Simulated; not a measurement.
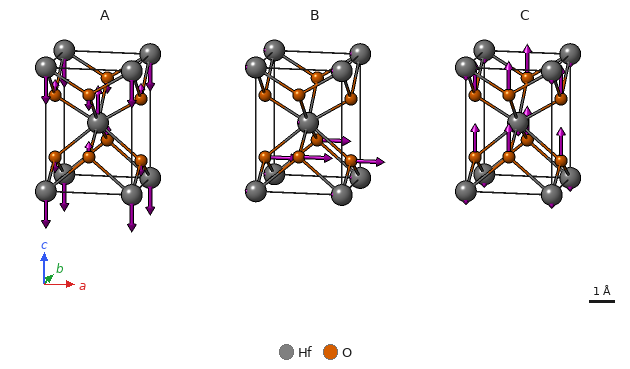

Modes of solid HfO2 relaxed at 7 GPa, space group P4₂/nmc (No. 137), at the zone centre (one member of each degenerate set). Displacements are drawn as purple arrows; their common scale and sign are arbitrary. A ball-and-stick model of the cell of the calculation, seen slightly off an axis.

The calculation used DFT PBEsol, scalar-relativistic, plane waves, PAW.

Frequencies are those without the non-analytic (LO–TO) term.

> Give the symmetry species and the selection rules of each.

A is B₁g, Raman-active by symmetry (239 cm⁻¹). B is E_u, infrared-active by symmetry (126 cm⁻¹). C is A₂u, infrared-active by symmetry (326 cm⁻¹). The crystal has a centre of inversion, so no mode is both.

Run time: the PBEsol phonon run behind this took 3.2 min of wall time on one thread of Intel Xeon 6975P-C (Granite Rapids), with a peak memory of 1.5 GiB. The host was shared, and the program was a development build.
